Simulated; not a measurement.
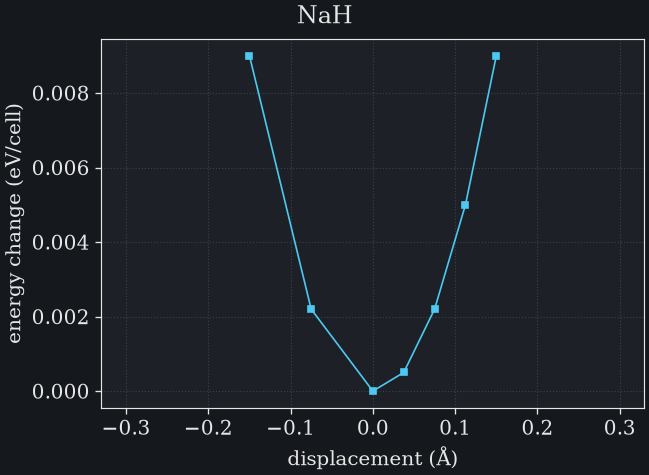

Plotted: energy change against displacement for NaH, space group Fm-3m (No. 225).

The given structure:
```xyz
2
Lattice="0.0000 2.4400 2.4400 2.4400 0.0000 2.4400 2.4400 2.4400 0.0000" Properties=species:S:1:pos:R:3 pbc="T T T"
Na    0.0000    0.0000    0.0000
H     2.4400    2.4400    2.4400
```

Computed with an electronic-structure code: all atoms of one element of a crystal moved along a line, all else fixed, by plane-wave density functional theory with PAW datasets, free energies less that of the undisturbed cell; scalar-relativistic. Level: PBE, no spin polarisation.

wave cutoff 420 eV; k mesh 8×8×8; occupations Gaussian; smearing width 0.05 eV; k shift (0, 0, 0) (mesh steps); start as given; moved element Na; direction (0, 0, −1) (Cartesian unit vector).

The points at displacement −0.225, −0.075, 0.15 and 0.3 follow from computed ones by symmetry.

The points at displacement −0.3000 Å, −0.2250 Å, 0.1875 Å, 0.2250 Å, 0.2625 Å and 0.3000 Å are left out of the plot. What values does the calculation give there?

```csv
displacement (Å),energy change (eV/cell)
-0.3000,0.0410
-0.2250,0.0214
0.1875,0.0144
0.2250,0.0214
0.2625,0.0302
0.3000,0.0410
```

Note: reference crystal is not relaxed.

Cost: 9 of the runs behind this (PBE single point; inputs of 2 atoms) needed 0.36 to 0.68 s of wall time each (median 0.68 s), on one thread (processor not recorded). The program was a development build.
